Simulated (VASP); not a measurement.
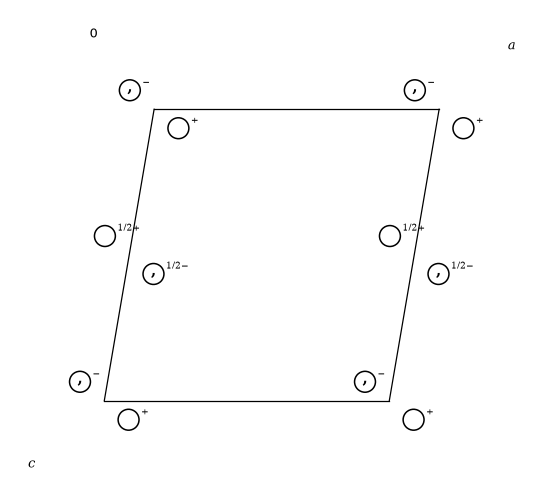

General positions of a space group, projected down b, computed from the operations of a computed or model structure of composition ZrO2.

A circle is a general position, a comma marks the mirror image, + and − with a fraction give the height (along the projection axis: ½+ is ½ plus the coordinate, − is its negative), and a split circle stands for two positions above each other.

Q: Which space group is it?

A: P2_1/c (No. 14); primitive monoclinic, point group 2/m, 4 general positions a cell.

Q: Write the general positions (in any order).

A: x, y, z
−x, −y, −z
−x, y+1/2, −z+1/2
x, −y+1/2, z+1/2

The revPBE cell relaxation behind this (12 atoms in its input) took 48 min on one MPI rank of AMD EPYC 9R45 (Zen 5). The command was `mpirun -np 1 vasp_std > vasp.out`. The host was shared with other jobs, which can slow a run.
